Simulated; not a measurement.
System: SnO2.

Input file:

```
crystal:
  lattice:
    - [1.633264006, 0.9429654135, 4.800592584]
    - [-1.633264006, 0.9429654135, 4.800592584]
    - [0.0, -1.885930827, 4.800592584]
  atoms:
    - { symbol: Sn, position: [0.5, 0.5, 0.5] }
    - { symbol: O, position: [0.76283, 0.76283, 0.76283] }
    - { symbol: O, position: [0.23717, 0.23717, 0.23717] }
hamiltonian:
  xc: pbe
  pseudopotentials: { kind: paw }
kpoints:
  mp_grid: { grid: [10, 10, 10] }
scf:
  occupations: { method: fermi_dirac, width: 0.05 }
output:
  forces: true
  stress: true
  eigenvalues: true
  write_density: true
  write_potential: true
  elf: true
  volumetric_format: npy
```

Run with:

```sh
dft run input.yaml --threads 2 --pin off --max-ram 5632MiB --backend cpu --events-out ev --progress --plain --runs-dir out
```

Below, planes, directions and counts refer to the conventional cell (a = 3.27 Å, b = 3.27 Å, c = 14.40 Å, α = 90.00°, β = 90.00°, γ = 120.00°).

Space group R-3m; a cell that goes back to a database of computed crystals (as listed there, or changed since), not necessarily the ambient phase; not relaxed (largest force 0.3 eV/Å); computed pressure about −4 GPa in this cell.

All numbers below come from an electronic-structure code, Kohn-Sham DFT of a periodic cell, PBE, built-in PAW.

Q: What can the converged valence pseudo-density and electron localisation function tell about the bonding?

A: Sn–O (2.14 Å): ρ is about 0.58 e/Å³ halfway; the ELF peaks at about 0.80 in the valence shell of O, 0.6 Å from its nucleus, and is about 0.25 at the midpoint (no localised pair shows between them).

Q: Does the calculation make it a metal, or give it a gap?

A: It is gapped, with a Kohn–Sham gap of 1.7 eV on the k-point mesh (the band edges may lie off the mesh, which would make the gap smaller).

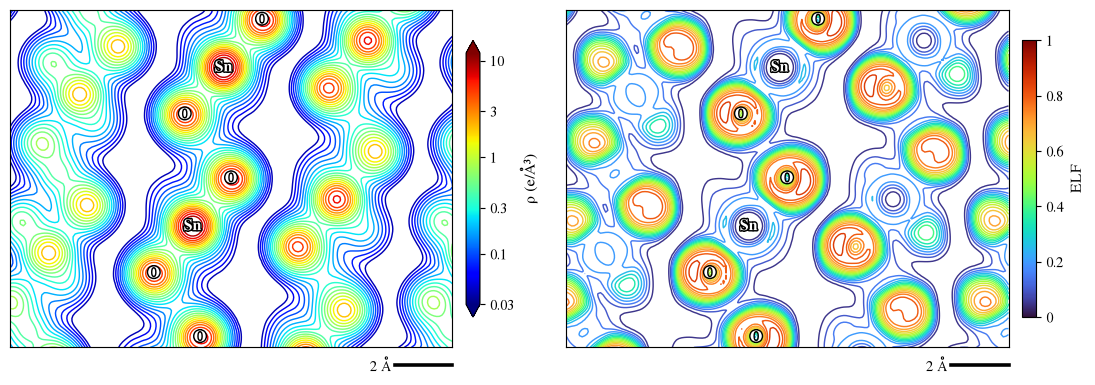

Computed valence pseudo-density and electron localisation function on the (111) plane of the conventional cell, in this order. Atoms just off the plane (Sn, 0.4 Å away and O, 0.3 Å away) can leave unmarked features too.

Core electrons are frozen (PAW), and the valence fields are smoothed inside the atomic spheres.

Timing: the PBE single point behind this (3 atoms in its input) took 3.8 s of wall time on 2 threads of Arm Neoverse V1, with a peak memory of 0.36 GiB. The host was shared with other jobs. The program was a development build.
